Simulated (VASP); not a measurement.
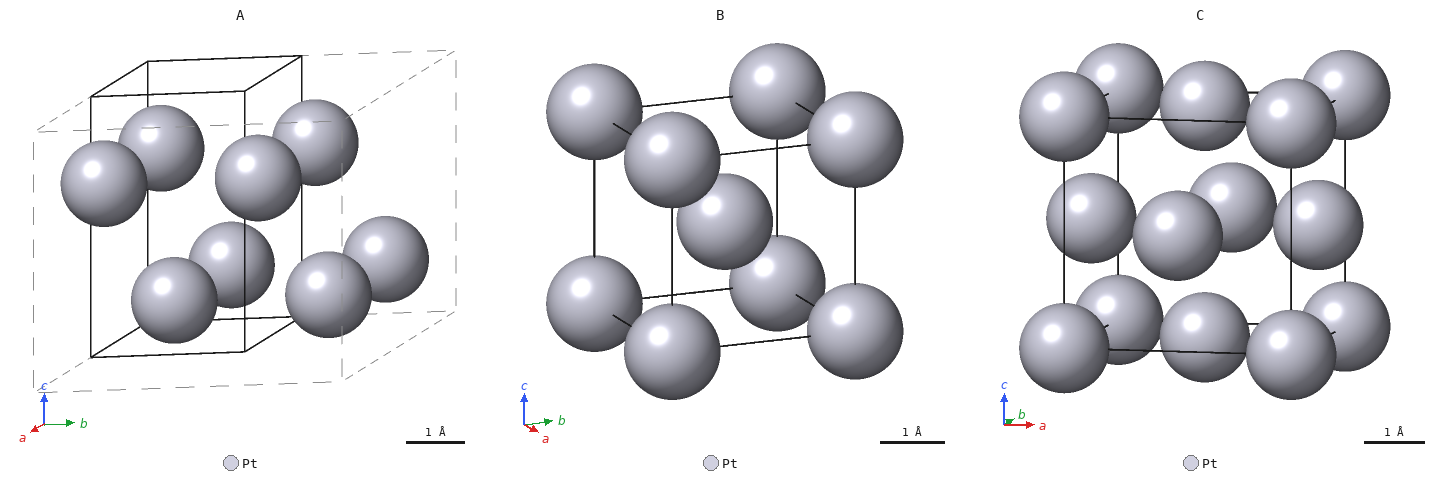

Three structures of Pt, each relaxed (cell and atoms) at zero pressure; conventional cells in solid outline, small ones repeated, each panel with its own scale. Alike in all runs: VASP 6.6.1; functional PBEsol; VASP's PAW PBE potentials, release 64 (Pt); cutoff 600 eV; occupations gaussian, width 0.1 eV; no spin polarisation; no spin-orbit coupling.

### Name the structure in each panel.

A: hexagonal close-packed (Mg type), P6₃/mmc; B: body-centred cubic (W type), Im-3m; C: face-centred cubic (Cu type), Fm-3m.

### Rank them by energy, lowest first.

C, then A (+61 meV/atom) and B (+104 meV/atom), static energies at zero smearing.

### Collect the results in a table.

| panel | space group | E − E(lowest) (meV/atom) | volume (Å³/atom) |
| --- | --- | --- | --- |
| C | Fm-3m | 0 | 15.0 |
| A | P6₃/mmc | 61 | 15.1 |
| B | Im-3m | 104 | 15.2 |

The starts are database entries or structure types tried for this composition, and the most stable form need not be among them.

Caveat: spin-orbit coupling is left out, which matters for Pt, if less for volumes and forces than for levels.

Time and hardware: 3 timed runs behind this (PBEsol cell relaxation) took 32 s to 2.1 min of wall time each, on one MPI rank of various AMD EPYC and Intel Xeon processors. Launch command: `mpirun -np 1 vasp_std > vasp.out`. The hosts were shared, so the times are rough.
